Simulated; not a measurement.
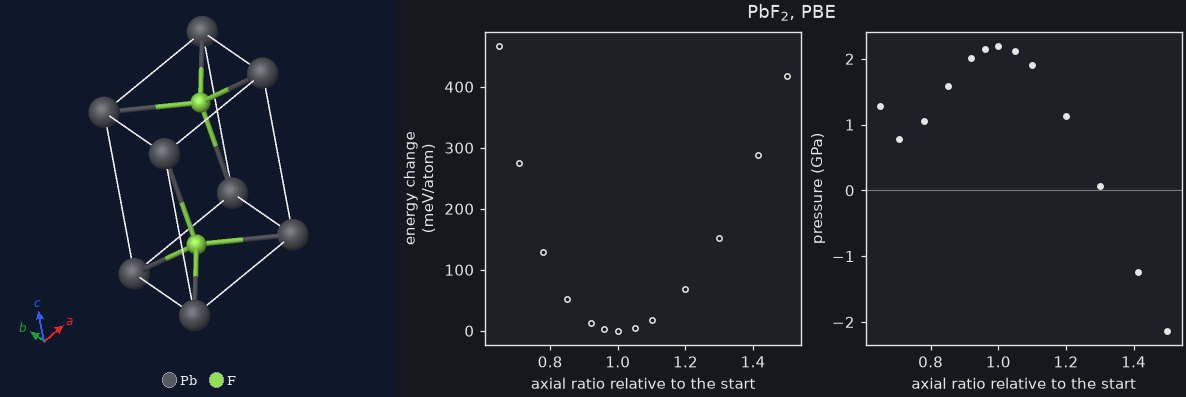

Caption: Energy change and pressure against relative axial ratio for PbF₂, space group Fm-3m (No. 225). The cell is drawn beside the plot.

The energy change is 467 meV/atom at relative axial ratio 0.650 and 418 meV/atom at 1.500; the lowest computed point is at relative axial ratio 1.000 (0 meV/atom). The pressure goes from 1.290 GPa at relative axial ratio 0.650 to −2.135 GPa at 1.500, not monotonically, with a high of 2.198 GPa at 1.000, and changes sign near 1.31.

Calculation: deformation of a crystal at fixed volume, lengths along the axis scaled against those across it, fractional coordinates fixed, by plane-wave density functional theory with PAW datasets, free energies less that of the undisturbed cell, pressure positive in compression; scalar-relativistic. Level: PBE, no spin polarisation.

wave cutoff 420 eV; k mesh 8×8×8; occupations Gaussian; smearing width 0.05 eV; k shift (0, 0, 0) (mesh steps); start as given; path tetragonal; axis direction (0, 0, 1) (Cartesian unit vector).

The given structure:
```xyz
3
Lattice="0.0000 2.9699 2.9699 2.9699 0.0000 2.9699 2.9699 2.9699 0.0000" Properties=species:S:1:pos:R:3 pbc="T T T"
Pb    0.0000    0.0000    0.0000
F     1.4849    1.4849    1.4849
F     4.4548    4.4548    4.4548
```

Keep in mind: reference crystal is not relaxed.

Timing: 13 of the runs behind this (PBE single point; inputs of 3 atoms) took 1.8 to 2.9 s of wall time each (median 2.4 s), on one thread of Arm Neoverse V2. Launch command: `dft run input.yaml --threads 1 --pin off --max-ram 2560MiB --backend cpu --events-out ev --progress --plain --runs-dir out`. The hosts were shared with other jobs. The program was a development build.
